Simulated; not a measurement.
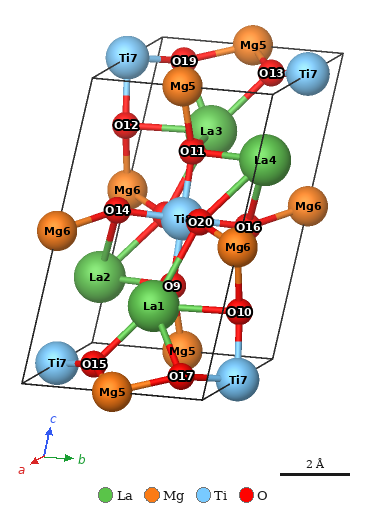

Starting structure of solid La2MgTiO6 (built on the database structure type). Style: ball-and-stick. Shown: the cell of the calculation, reduced to other axes, slightly off an axis. Lengths and directions refer to the drawn axes.

Method: DFT, r2SCAN, plane waves, PAW.

Input file:
```yaml
crystal:
  lattice:
    - [5.5824285397, 0.0, 6.03488e-05]
    - [0.0, 5.6552136533, 0.0]
    - [-5.5691748425, 0.0, 7.9206830854]
  atoms:
    - { symbol: La, position: [0.2576314055, 0.4610798335, 0.7493630903] }
    - { symbol: La, position: [0.7423685945, 0.9610798335, 0.7506369097] }
    - { symbol: La, position: [0.7423685945, 0.5389201665, 0.2506369097] }
    - { symbol: La, position: [0.2576314055, 0.0389201665, 0.2493630903] }
    - { symbol: Mg, position: [0.0, 0.5, 0.0] }
    - { symbol: Mg, position: [0.0, 0.0, 0.5] }
    - { symbol: Ti, position: [0.5, 0.0, 0.0] }
    - { symbol: Ti, position: [0.5, 0.5, 0.5] }
    - { symbol: O, position: [0.8248030264, 0.521979331, 0.7423397952] }
    - { symbol: O, position: [0.1751969736, 0.021979331, 0.7576602048] }
    - { symbol: O, position: [0.1751969736, 0.478020669, 0.2576602048] }
    - { symbol: O, position: [0.8248030264, 0.978020669, 0.2423397952] }
    - { symbol: O, position: [0.3422298031, 0.2820427168, 0.0452127033] }
    - { symbol: O, position: [0.6577701969, 0.7820427168, 0.4547872967] }
    - { symbol: O, position: [0.6577701969, 0.7179572832, 0.9547872967] }
    - { symbol: O, position: [0.3422298031, 0.2179572832, 0.5452127033] }
    - { symbol: O, position: [0.7379962604, 0.2034569237, 0.9574041485] }
    - { symbol: O, position: [0.2620037396, 0.7034569237, 0.5425958515] }
    - { symbol: O, position: [0.2620037396, 0.7965430763, 0.0425958515] }
    - { symbol: O, position: [0.7379962604, 0.2965430763, 0.4574041485] }
kpoints:
  mp_grid: { grid: [6, 4, 4] }
hamiltonian:
  xc: r2scan
scf:
  occupations: { method: fermi_dirac, width: 0.02 }
relax:
  f_tol: 0.005
  cell: {}
```

Question: Predict the outcome.

Answer: Over 4 accepted moves (5 points after the start) the energy falls by 3.9 meV per atom. Largest force component: 0.11 eV/Å at the start, 0.0043 eV/Å at the end. Pressure: −3.12 GPa at the start and 0.02 GPa at the end. At 1 point the geometry stayed and the basis and grid were re-selected for the new cell (energy shift of 0.1 meV per atom at most each time). The largest moves relative to the cell, 0.043 Å, are those of O13, O14, O15 and O16. O16 goes roughly along [−1 −1 1]. Largest moves by element: O 0.043 Å, La 0.039 Å. Mg and Ti stay in place. The volume changes by −2.3 %, with a 5.582 → 5.558 Å (−0.4 %), b 5.655 → 5.587 Å (−1.2 %), c 9.698 → 9.639 Å (−0.6 %). Among the contacts that change: La1–Ti7 3.638 → 3.567 Å, La1–Mg5 3.467 → 3.440 Å, La1–O10 2.535 → 2.562 Å, La1–Ti8 3.467 → 3.441 Å. Among the angles between lasting bonds that change: La1–O10–La2 109.7° → 107.1°, La4–O14–Ti8 110.1° → 107.6°, Mg5–O17–Ti7 154.1° → 156.1°. The space group stays P2_1/c (No. 14).

Step by step:

```
step  E − E(0), meV/atom  largest force component, eV/Å  pressure, GPa  volume, Å³/atom                      note
   0                0.00                         0.1068          -3.12           12.503                          
   1               -2.79                         0.1039           0.01           12.272                          
   2               -3.68                         0.0723           0.20           12.231                          
   3               -3.92                         0.0466           0.11           12.202                          
   4               -4.03                         0.0042           0.01           12.213                          
   5               -3.89                         0.0043           0.02           12.213  same geometry, new basis
```

The end point in the same view:

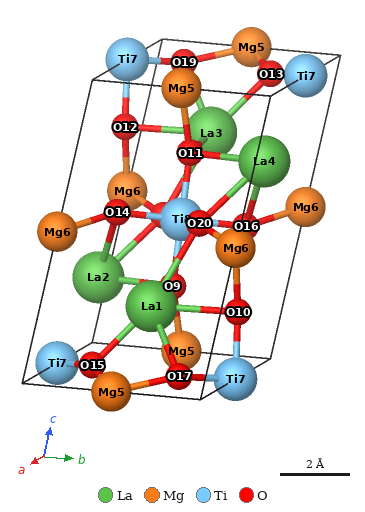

Cost: the r2SCAN relaxation behind this (20 atoms in its input) took 68 s on one NVIDIA H100 GPU, with 2 threads of AMD EPYC 7R13 (Zen 3). The host was shared, and the program was a development build.
